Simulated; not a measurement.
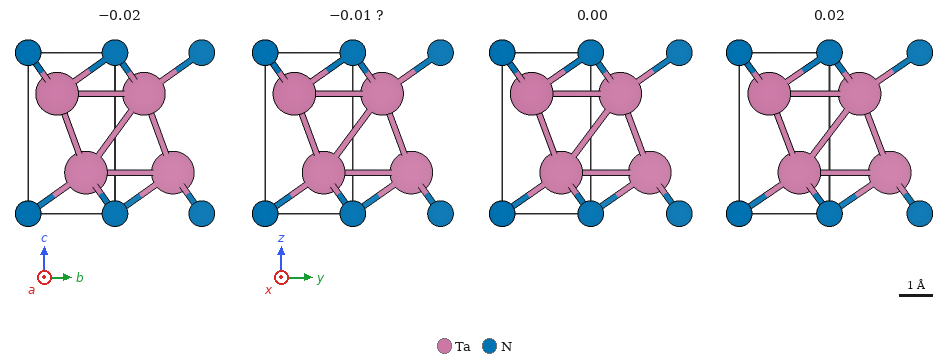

A scan of crystalline Ta2N (P-3m1): the cell is strained along y alone, with the atoms kept at their fractional coordinates. x, y and z are the Cartesian axes of the input. Style: ball-and-stick. Shown: the cell of the calculation, repeated 2 × 2 × 1 with one cell outlined, along the a axis.

Computed with DFT PBE, scalar-relativistic, plane waves, PAW. Settings: plane-wave cutoff 420 eV; k-point mesh 18 × 18 × 10; occupations gaussian; smearing width 0.15 eV; no spin polarisation. Energies (free energies at the smearing named) are counted from the relaxed crystal.

```
strain  ΔE (meV/atom)
−0.020            8.1
−0.015            4.5
−0.010              ?
 0.000            0.0
 0.005            0.5
 0.010            1.9
 0.015            4.2
 0.020            7.4
```

Estimate the missing energy from the other rows, and compare with the calculation.

Answer. A straight line between the two neighbours gives 3.0 meV/atom. A cubic through the four nearest rows (−0.020, −0.015, 0.000, 0.005) gives, with Lagrange weights, (−0.3000)(8.1) + (1.0000)(4.5) + (0.5000)(0.0) + (−0.2000)(0.5) = 2.0 meV/atom. The calculation gives 2.0 meV/atom, so the cubic is right to the digits shown and the straight line 1.0 meV/atom too high, as the curve bends upwards here.

The whole profile:

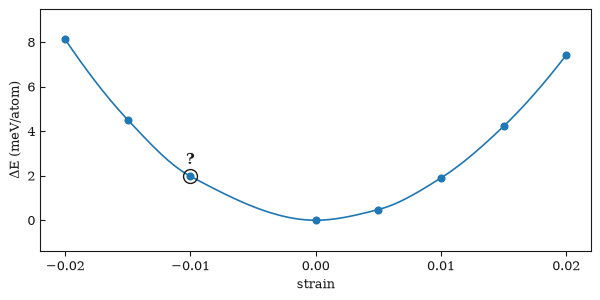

Run times: 8 of the runs behind this (PBE single point; inputs of 3 atoms) took 15 to 48 s of wall time each (median 37 s), on one thread of Intel Xeon Platinum 8259CL (Skylake/Cascade Lake). Launch command: `dft run input.yaml --threads 1 --pin off --max-ram 2560MiB --backend cpu --events-out ev --progress --plain --runs-dir out`. The hosts were shared, so the times are rough. The program was a development build.
